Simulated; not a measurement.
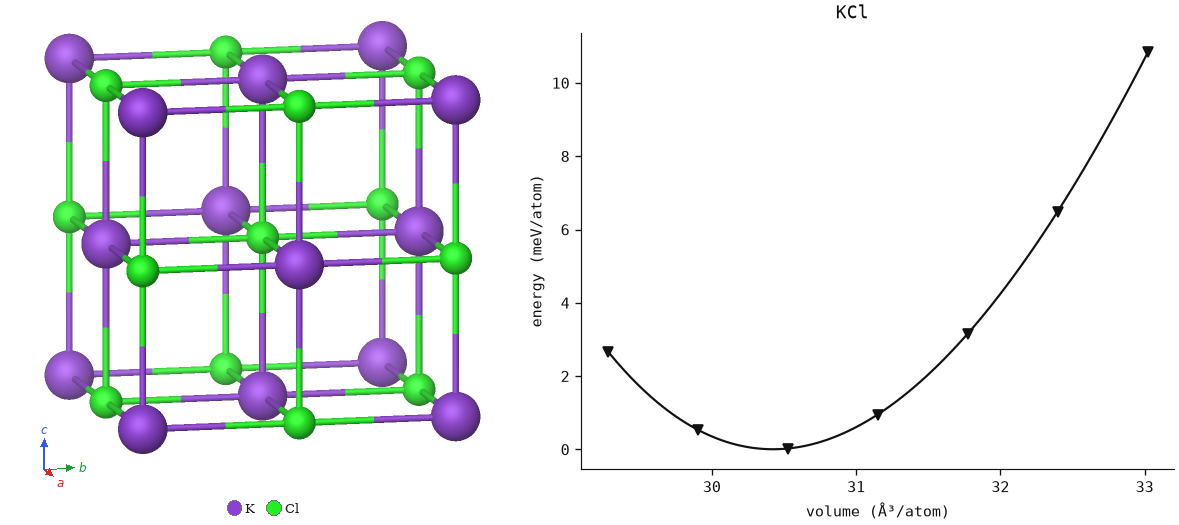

Plotted: energy against volume for KCl, space group Fm-3m (No. 225). The conventional cell is drawn beside the plot.

Structure:
```
CELL_PARAMETERS angstrom
0.00000 3.14647 3.14647
3.14647 0.00000 3.14647
3.14647 3.14647 0.00000
ATOMIC_POSITIONS crystal
K 0.00000 0.00000 0.00000
Cl 0.50000 0.50000 0.50000
```

Computed with an electronic-structure code: all-electron LAPW DFT, no spin polarisation; energies at scaled volumes of the given cell, shape and fractions fixed, counted from the fit's minimum, third-order Birch-Murnaghan fit. Level: PBEsol.

k mesh 7×7×7; occupations Fermi–Dirac; smearing width 0.05 eV; potentials all electron LAPW, scalar relativistic; program settings basis error eV/atom 0.001.

This calculation gives: equilibrium volume 30.42 Å³/atom and bulk modulus 18.4 GPa.

Now the level changes from PBEsol to r2SCAN. How do these quantities change?

The equilibrium volume rises from 30.42 to 31.13 Å³/atom (+2.3 %) and the bulk modulus rises from 18.4 to 19.1 GPa (+3.8 %).

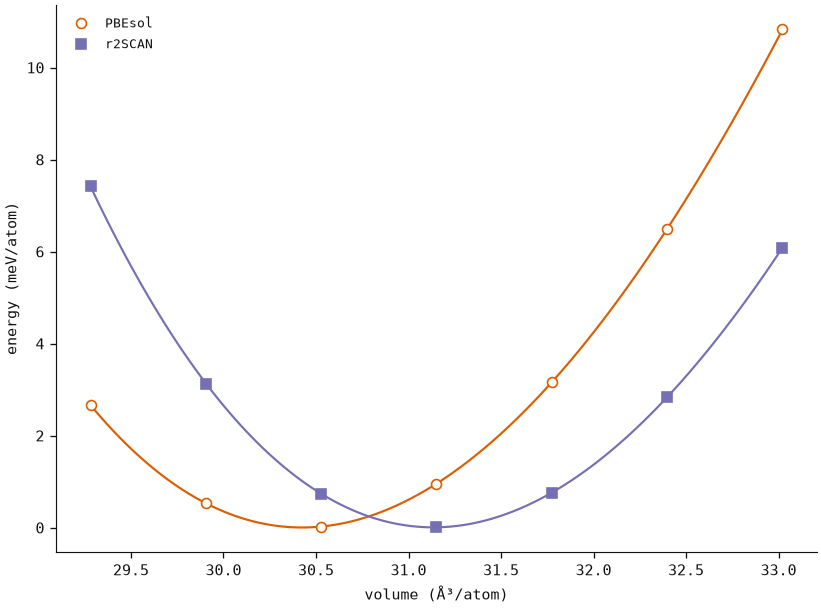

The two results together.

V0 and the bulk modulus come from third-order Birch–Murnaghan fits.

Wall times with 2 atoms in the input: PBEsol equation of state, 25 s; r2SCAN equation of state, 33 s. They ran on one thread of Intel Xeon Platinum 8259CL (Skylake/Cascade Lake). This isn't a like-for-like benchmark. The hosts were shared, so the times are rough. The program was a development build.
